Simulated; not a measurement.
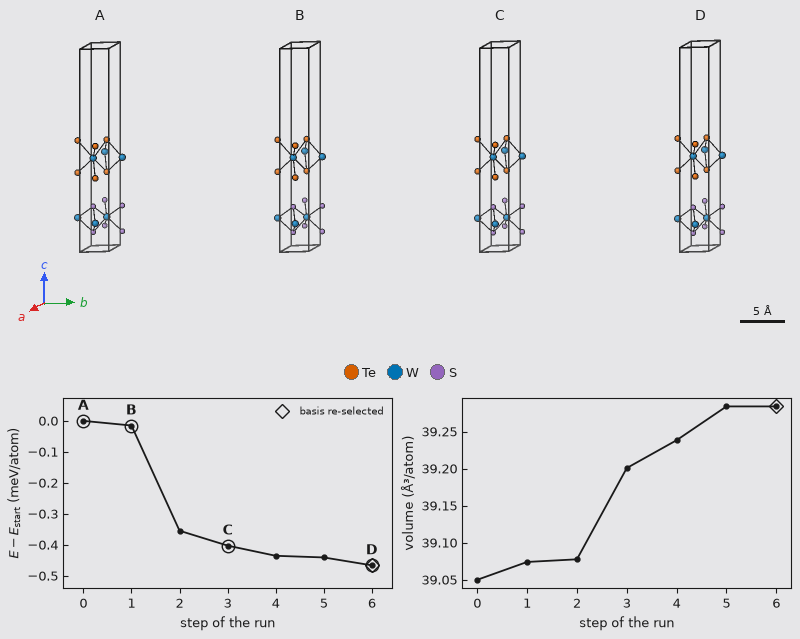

Frames of a relaxation of solid TeWS (set up in P3m1), marked on the history of the run. The picture is a ball-and-stick view of the cell of the calculation, seen slightly off an axis.

The calculation used DFT PBE, scalar-relativistic, plane waves, PAW. Set-up: plane-wave cutoff 420 eV; k-point mesh 12 × 12 × 2; occupations gaussian; smearing width 0.01 eV; no spin polarisation; cell and atoms relaxed; force threshold 0.01 eV/Å; at most 80 steps.

Q: Describe the path.

A: A Te atom moves most relative to the cell: 0.17 Å along +c. Largest moves by element: Te 0.17 Å, S 0.16 Å, W 0.15 Å. The volume changes by +0.6 %, with a = b 3.360 → 3.357 Å (−0.1 %), c 23.969 → 24.157 Å (+0.8 %). The space group stays P3m1 (No. 156). Over 5 accepted moves (6 points after the start) the energy falls by 0.5 meV per atom. The largest force component goes from 0.079 to 0.0012 eV/Å. Pressure: −0.21 GPa at the start and 0.00 GPa at the end. The SCF was repeated once at an unchanged geometry on a basis and grid sized afresh for the cell, which shifted the energy by less than 0.05 meV per atom at most. Cost: 4.6 min on 1 thread of Arm Neoverse V2, on a shared host, peak memory 0.62 GiB. Energy changes below include the shifts from bases selected anew. From step 0 to 1: a Te atom moves most (0.07 Å), energy 0.0 meV per atom. From step 1 to 3: a Te atom moves most (0.05 Å), volume +0.3 %, energy −0.4 meV per atom. From step 3 to 6: a Te atom moves most (0.06 Å), volume +0.2 %, energy −0.1 meV per atom.

```json
{"step": "0", "E − E(0), meV/atom": "0.00", "largest force component, eV/Å": "0.0788", "pressure, GPa": "-0.21", "volume, Å³/atom": "39.050", "note": ""}
{"step": "1", "E − E(0), meV/atom": "-0.02", "largest force component, eV/Å": "0.1595", "pressure, GPa": "0.33", "volume, Å³/atom": "39.074", "note": ""}
{"step": "2", "E − E(0), meV/atom": "-0.35", "largest force component, eV/Å": "0.0179", "pressure, GPa": "0.08", "volume, Å³/atom": "39.078", "note": ""}
{"step": "3", "E − E(0), meV/atom": "-0.40", "largest force component, eV/Å": "0.0129", "pressure, GPa": "-0.03", "volume, Å³/atom": "39.201", "note": ""}
{"step": "4", "E − E(0), meV/atom": "-0.44", "largest force component, eV/Å": "0.0133", "pressure, GPa": "-0.02", "volume, Å³/atom": "39.238", "note": ""}
{"step": "5", "E − E(0), meV/atom": "-0.44", "largest force component, eV/Å": "0.0012", "pressure, GPa": "0.00", "volume, Å³/atom": "39.284", "note": ""}
{"step": "6", "E − E(0), meV/atom": "-0.47", "largest force component, eV/Å": "0.0012", "pressure, GPa": "0.00", "volume, Å³/atom": "39.284", "note": "same geometry, new basis"}
```

Limits of the set-up: without a dispersion correction the spacing of layers or molecules that only dispersion holds together is unreliable.
